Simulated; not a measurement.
Ti (slab, 12 atoms in the cell), run with an electronic-structure code.

```
crystal:
  lattice:
    - [4.5152900523, 0.0, 0.0]
    - [-2.2576450261, 3.9103558907, 0.0]
    - [0.0, 0.0, 24.7957777699]
  atoms:
    - { symbol: Ti, position: [0.3333333333, 0.6666666667, 0.3086822257] }
    - { symbol: Ti, position: [0.6666666667, 0.3333333333, 0.3086822257] }
    - { symbol: Ti, position: [0.0, 0.0, 0.3564243081] }
    - { symbol: Ti, position: [0.3333333333, 0.6666666667, 0.4159831722] }
    - { symbol: Ti, position: [0.6666666667, 0.3333333333, 0.4159831722] }
    - { symbol: Ti, position: [0.0, 0.0, 0.4711958195] }
    - { symbol: Ti, position: [0.3333333333, 0.6666666667, 0.5271843403] }
    - { symbol: Ti, position: [0.6666666667, 0.3333333333, 0.5271843403] }
    - { symbol: Ti, position: [0.0, 0.0, 0.5849102355] }
    - { symbol: Ti, position: [0.3333333333, 0.6666666667, 0.6398863736] }
    - { symbol: Ti, position: [0.6666666667, 0.3333333333, 0.6398863736] }
    - { symbol: Ti, position: [0.0, 0.0, 0.6911236139] }
basis:
  ecutwfc: 30
kpoints:
  mp_grid: { grid: [9, 9, 1] }
hamiltonian:
  xc: pbesol
scf:
  occupations: { method: gaussian, width: 0.1 }
  max_iter: 60
output:
  forces: true
  eigenvalues: true
efield:
  axis: 3
  dipole_correction: true
  ramp_width: 0.04
```

Run as:
```bash
dft run input.yaml --threads 1 --pin off --max-ram 2560MiB --backend cpu --events-out ev --progress --plain --runs-dir out
```

What does the convergence history look like?

The run converged; it took 24 iterations. The residual falls unevenly and jumps up by a factor of two or more twice on the way down. From the first spectrum the program read the system as a metal and chose the LDOS preconditioner. The input holds a fault (a cutoff far too low). The SCF closed all the same, which doesn't make the results meaningful for the real system.

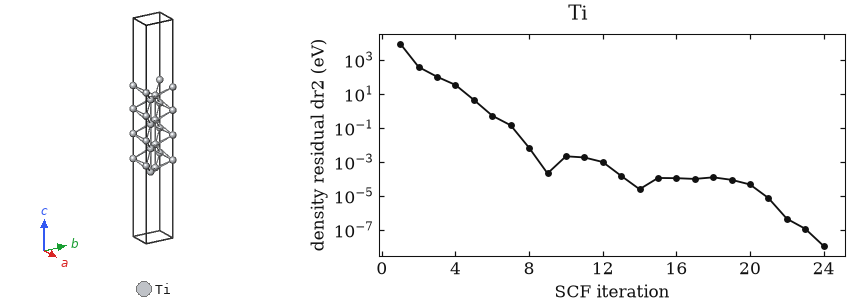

Beside the plot: the structure.

SCF iterations of a calculation: density residual dr2. The starting density is a sum of atomic densities corrected by a trained network.

Time and hardware: the run behind this (12 atoms in its input) needed 8.4 s on one thread of AMD EPYC 9R45 (Zen 5), with a peak memory of 0.35 GiB. The host was shared, and the program was a development build.
